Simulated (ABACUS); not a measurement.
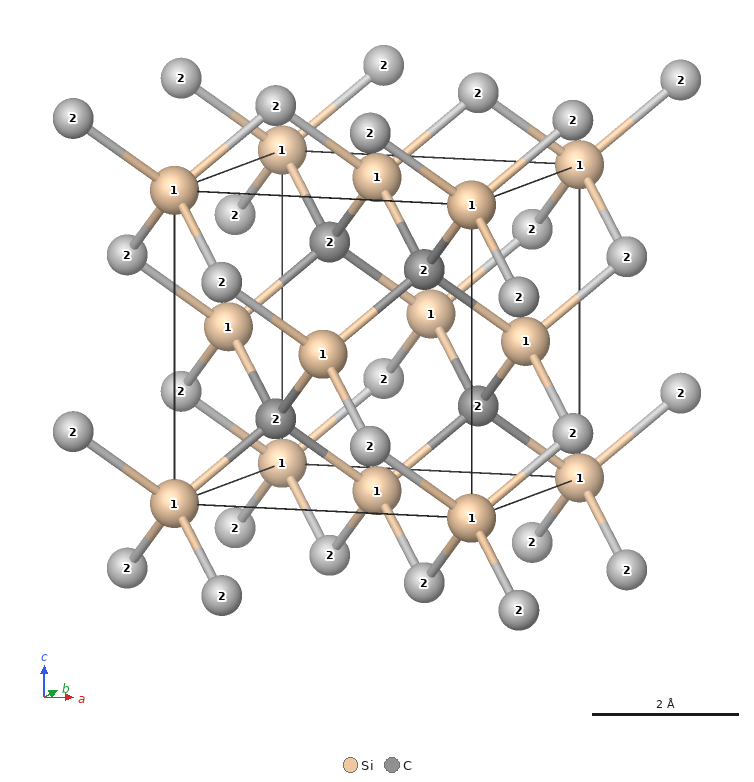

**Figure 1.** The structure as given in the input (ball-and-stick view of the cell 4 times as large as that of the calculation, set on its symmetry axes, seen slightly off an axis; neighbours outside the cell are drawn fainter; atoms are numbered from 1 in the order of the input).

## Geometry relaxation of SiC (part 1 of 3)

SiC (2 atoms in the cell), computed with Kohn-Sham DFT of a periodic cell, PBE, PseudoDojo NC SR 0.5 PBE standard, no spin polarisation (ABACUS 3.10.1).

The structure derives from an entry of the Crystallography Open Database.

**The program's output**
```
ABACUS v3.10.1

               Atomic-orbital Based Ab-initio Computation at UStc

 ------------------------------------------------------------------------------------

 READING GENERAL INFORMATION
                           global_out_dir = OUT.SiC/
                           global_in_card = INPUT
                               pseudo_dir = ./
                              orbital_dir =
                                    DSIZE = 4
                                    GSIZE = 1

 READING UNITCELL INFORMATION
                                    ntype = 2
                  lattice constant (Bohr) = 1.88973
              lattice constant (Angstrom) = 1

 READING ATOM TYPE 1
                               atom label = Si
                      L=0, number of zeta = 1
                      L=1, number of zeta = 1
                      L=2, number of zeta = 1
             number of atom for this type = 1

 READING ATOM TYPE 2
                               atom label = C
                      L=0, number of zeta = 1
                      L=1, number of zeta = 1
                      L=2, number of zeta = 1
             number of atom for this type = 1

                        TOTAL ATOM NUMBER = 2
DIRECT COORDINATES
    atom                   x                   y                   z     mag                  vx                  vy                  vz
taud_Si1            0.0000000000        0.0000000000        0.0000000000  0.0000        0.0000000000        0.0000000000        0.0000000000
taud_C1            0.7500000000        0.7500000000        0.7500000000  0.0000        0.0000000000        0.0000000000        0.0000000000

                          Volume (Bohr^3) = 139.636
                             Volume (A^3) = 20.6919

 Lattice vectors: (Cartesian coordinate: in unit of a_0)
                   +0              +2.179              +2.179
               +2.179                  +0              +2.179
               +2.179              +2.179                  +0
 Reciprocal vectors: (Cartesian coordinate: in unit of 2 pi/a_0)
            -0.229463           +0.229463           +0.229463
            +0.229463           -0.229463           +0.229463
            +0.229463           +0.229463           -0.229463
 The esolver type has been set to : ksdft_pw

                PAO radial cut off (Bohr) = 10

 Read in pseudopotential file is Si.upf
                     pseudopotential type = NC
          exchange-correlation functional = PBE
                 nonlocal core correction = 1
                        valence electrons = 4
                                     lmax = 2
                           number of zeta = 2
                     number of projectors = 6
                           L of projector = 0
                           L of projector = 0
                           L of projector = 1
                           L of projector = 1
                           L of projector = 2
                           L of projector = 2
                PAO radial cut off (Bohr) = 10

 Read in pseudopotential file is C.upf
                     pseudopotential type = NC
          exchange-correlation functional = PBE
                 nonlocal core correction = 1
                        valence electrons = 4
                                     lmax = 1
                           number of zeta = 2
                     number of projectors = 4
                           L of projector = 0
                           L of projector = 0
                           L of projector = 1
                           L of projector = 1
     initial pseudo atomic orbital number = 8

 SETUP THE ELECTRONS NUMBER
            electron number of element Si = 4
      total electron number of element Si = 4
             electron number of element C = 4
       total electron number of element C = 4
            AUTOSET number of electrons:  = 8
                           occupied bands = 4
                                   NBANDS = 8
                                   NLOCAL = 18

 SETUP THE PLANE WAVE BASIS
 energy cutoff for charge/potential (unit:Ry) = 328
            fft grid for charge/potential = [ 36, 36, 36 ]
                        fft grid division = [ 1, 1, 1 ]
        big fft grid for charge/potential = [ 36, 36, 36 ]
                                     nbxx = 46656
                                     nrxx = 46656

 SETUP PLANE WAVES FOR CHARGE/POTENTIAL
                    number of plane waves = 14067
                         number of sticks = 769

 PARALLEL PW FOR CHARGE/POTENTIAL
     PROC   COLUMNS(POT)             PW
        1            769          14067
 --------------- sum -------------------
        1            769          14067
                            number of |g| = 190
                                  max |g| = 29.6438
                                  min |g| = 0

----------- Double Check Mixing Parameters Begin ------------
mixing_type: broyden
mixing_beta: 0.7
mixing_gg0: 1
mixing_gg0_min: 0.1
mixing_ndim: 8
----------- Double Check Mixing Parameters End ------------

 LATTICE VECTORS: (CARTESIAN COORDINATE: IN UNIT OF A0)
                   +0              +2.179              +2.179
               +2.179                  +0              +2.179
               +2.179              +2.179                  +0
                       right hand lattice = 1
                                   NORM_A = 3.08157
                                   NORM_B = 3.08157
                                   NORM_C = 3.08157
                           ALPHA (DEGREE) = 60
                           BETA  (DEGREE) = 60
                           GAMMA (DEGREE) = 60

 The lattice vectors have been changed (STRU_SIMPLE.cif)

(for optimal symmetric configuration:)
                             BRAVAIS TYPE = 3
                     BRAVAIS LATTICE NAME = 03. Cubic F (face-centered)
                                    ibrav = 3
                                    IBRAV = 3
                                  BRAVAIS = FACE CENTERED CUBIC
                       LATTICE CONSTANT A = 4.358
Original cell was already a primitive cell.
                        ROTATION MATRICES = 48
              PURE POINT GROUP OPERATIONS = 24
                   SPACE GROUP OPERATIONS = 24
                                       C2 = 3
                                       C3 = 8
                                       C4 = 0
                                       C6 = 0
                                       S1 = 6
                                       S3 = 0
                                       S4 = 6
                                       S6 = 0
                              POINT GROUP = T_d
                                       C2 = 3
                                       C3 = 8
                                       C4 = 0
                                       C6 = 0
                                       S1 = 6
                                       S3 = 0
                                       S4 = 6
                                       S6 = 0
               POINT GROUP IN SPACE GROUP = T_d

 SETUP K-POINTS
                                    nspin = 1
                   Input type of k points = Monkhorst-Pack(Gamma)
                                   nkstot = 512
                       right hand lattice = 1
(for reciprocal lattice: )
                             BRAVAIS TYPE = 2
                     BRAVAIS LATTICE NAME = 02. Cubic I (body-centered)
                                    ibrav = 2
                       right hand lattice = 1
(for k-lattice: )
                             BRAVAIS TYPE = 2
                     BRAVAIS LATTICE NAME = 02. Cubic I (body-centered)
                                    ibrav = 2
                       right hand lattice = 1
                        ROTATION MATRICES = 48
                               nkstot_ibz = 29
K-POINTS REDUCTION ACCORDING TO SYMMETRY
     IBZ    DIRECT_X    DIRECT_Y    DIRECT_Z  WEIGHT  ibz2bz
       1  0.00000000  0.00000000  0.00000000  0.0020       0
       2  0.12500000  0.12500000  0.12500000  0.0156       1
       3  0.25000000  0.25000000  0.25000000  0.0156       2
       4  0.37500000  0.37500000  0.37500000  0.0156       3
       5  0.50000000  0.50000000  0.50000000  0.0078       4
       6  0.12500000  0.12500000  0.00000000  0.0117       9
       7  0.25000000  0.25000000  0.12500000  0.0469      10
       8  0.37500000  0.37500000  0.25000000  0.0469      11
       9  0.50000000  0.50000000  0.37500000  0.0469      12
      10  0.50000000  0.37500000  0.37500000  0.0469      13
      11  0.37500000  0.25000000  0.25000000  0.0469      14
      12  0.12500000  0.12500000  0.25000000  0.0234      15
      13  0.25000000  0.25000000  0.00000000  0.0117      18
      14  0.37500000  0.37500000  0.12500000  0.0469      19
      15  0.50000000  0.50000000  0.25000000  0.0469      20
      16 -0.37500000  0.37500000  0.37500000  0.0469      21
      17  0.50000000  0.25000000  0.25000000  0.0234      22
      18  0.37500000  0.37500000  0.00000000  0.0117      27
      19  0.50000000  0.50000000  0.12500000  0.0469      28
      20 -0.25000000  0.37500000  0.37500000  0.0234      29
      21  0.50000000  0.50000000  0.00000000  0.0059      36
      22  0.37500000  0.25000000  0.12500000  0.0469      83
      23  0.50000000  0.37500000  0.25000000  0.0938      84
      24  0.50000000  0.37500000 -0.37500000  0.0469      85
      25  0.50000000  0.37500000  0.12500000  0.0469      92
      26  0.50000000  0.37500000 -0.25000000  0.0938      93
      27 -0.37500000  0.37500000  0.25000000  0.0469      94
      28 -0.12500000  0.50000000  0.37500000  0.0234     101
      29  0.50000000  0.25000000 -0.25000000  0.0117     166

                               nkstot now = 29
[... K-POINTS DIRECT COORDINATES: 29 rows ...]

           k-point number in this process = 8
       minimum distributed K point number = 7
[... stars of the k points ...]

[... K-POINTS CARTESIAN COORDINATES: 8 rows ...]

[... K-POINTS DIRECT COORDINATES: 8 rows ...]

 SETUP PLANE WAVES FOR WAVE FUNCTIONS
     energy cutoff for wavefunc (unit:Ry) = 82
              fft grid for wave functions = [ 36, 36, 36 ]
                    number of plane waves = 2109
                         number of sticks = 211

 PARALLEL PW FOR WAVE FUNCTIONS
     PROC   COLUMNS(POT)             PW
        1            211           2109
 --------------- sum -------------------
        1            211           2109

 SETUP NONLOCAL PSEUDOPOTENTIALS IN PLANE WAVE BASIS
 Si non-local projectors:
 projector 1 L=0
 projector 2 L=0
 projector 3 L=1
 projector 4 L=1
 projector 5 L=2
 projector 6 L=2
 C non-local projectors:
 projector 1 L=0
 projector 2 L=0
 projector 3 L=1
 projector 4 L=1
      TOTAL NUMBER OF NONLOCAL PROJECTORS = 26

 Init Non-Local PseudoPotential table :
 Init Non-Local-Pseudopotential done.

                                     npwx = 1807

 Make real space PAO into reciprocal space.
       max mesh points in Pseudopotential = 1001
     dq(describe PAO in reciprocal space) = 0.01
                                    max q = 1819

 number of pseudo atomic orbitals for Si is 2
WARNING: norm of atomic wavefunction # 2 of atomic type Si is 0.999847, renormalized

 number of pseudo atomic orbitals for C is 2
WARNING: norm of atomic wavefunction # 2 of atomic type C is 0.999989, renormalized

 -------------------------------------------
 STEP OF RELAXATION : 1
 -------------------------------------------
                                 init_chg = atomic

 PW ALGORITHM --------------- ION=   1  ELEC=   1--------------------------------

 Density error is 0.435272177592
                          Error Threshold = 0.01
----------------------------------------------------------
     Energy           Rydberg                 eV
----------------------------------------------------------
 E_KohnSham     -20.4045470313       -277.6181047352
 E_Harris       -19.3355400102       -263.0735180455
 E_Fermi        0.7098051767         9.6573948732
----------------------------------------------------------

 PW ALGORITHM --------------- ION=   1  ELEC=   2--------------------------------

 Density error is 0.0879631934448
                          Error Threshold = 0.00544090221989
----------------------------------------------------------
     Energy           Rydberg                 eV
----------------------------------------------------------
 E_KohnSham     -20.5232528870       -279.2331807579
 E_Harris       -21.0686227633       -286.6533185927
 E_Fermi        0.7721052905         10.5050314064
----------------------------------------------------------

 PW ALGORITHM --------------- ION=   1  ELEC=   3--------------------------------

 Density error is 0.00155070589699
                          Error Threshold = 0.00109953991806
----------------------------------------------------------
     Energy           Rydberg                 eV
----------------------------------------------------------
 E_KohnSham     -20.5396838357       -279.4567352842
 E_Harris       -20.5092117352       -279.0421410870
 E_Fermi        0.7441885529         10.1252047062
----------------------------------------------------------

 PW ALGORITHM --------------- ION=   1  ELEC=   4--------------------------------

 Density error is 0.000100748951141
                          Error Threshold = 1.93838237124e-05
----------------------------------------------------------
     Energy           Rydberg                 eV
----------------------------------------------------------
 E_KohnSham     -20.5399776626       -279.4607330046
 E_Harris       -20.5265077324       -279.2774652023
 E_Fermi        0.7475762653         10.1712968973
----------------------------------------------------------

 PW ALGORITHM --------------- ION=   1  ELEC=   5--------------------------------

 Density error is 2.36464278744e-06
                          Error Threshold = 1.25936188926e-06
----------------------------------------------------------
     Energy           Rydberg                 eV
----------------------------------------------------------
 E_KohnSham     -20.5400014419       -279.4610565377
 E_Harris       -20.5414080388       -279.4801942709
 E_Fermi        0.7483482642         10.1818004820
----------------------------------------------------------

 PW ALGORITHM --------------- ION=   1  ELEC=   6--------------------------------

 Density error is 1.59379562274e-08
                          Error Threshold = 2.9558034843e-08
----------------------------------------------------------
     Energy           Rydberg                 eV
----------------------------------------------------------
 E_KohnSham     -20.5400020502       -279.4610648144
 E_Harris       -20.5400119353       -279.4611993078
 E_Fermi        0.7483836969         10.1822825681
----------------------------------------------------------

 PW ALGORITHM --------------- ION=   1  ELEC=   7--------------------------------

 Density error is 1.26469123793e-08
                          Error Threshold = 1.99224452843e-10
----------------------------------------------------------
     Energy           Rydberg                 eV
----------------------------------------------------------
 E_KohnSham     -20.5400020526       -279.4610648473
 E_Harris       -20.5398264557       -279.4586757285
 E_Fermi        0.7483781468         10.1822070550
----------------------------------------------------------

 PW ALGORITHM --------------- ION=   1  ELEC=   8--------------------------------

 Density error is 6.22042986565e-11
                          Error Threshold = 1.58086404742e-10
----------------------------------------------------------
     Energy           Rydberg                 eV
----------------------------------------------------------
 E_KohnSham     -20.5400020551       -279.4610648817
 E_KS(sigma->0) -20.5400020543       -279.4610648696
 E_Harris       -20.5400131689       -279.4612160916
 E_band         2.1157954584         28.7868740363
 E_one_elec     5.6151270390         76.3977227245
 E_Hartree      2.3341883090         31.7582612073
 E_xc           -7.5580956319        -102.8331666224
 E_Ewald        -20.9312217695       -284.7838821670
 E_entropy(-TS) -0.0000000018        -0.0000000241
 E_descf        0.0000000000         0.0000000000
 E_exx          0.0000000000         0.0000000000
 E_Fermi        0.7483859149         10.1823127458
```

The command was `OMP_NUM_THREADS=1 mpirun -np 4 abacus > log`.
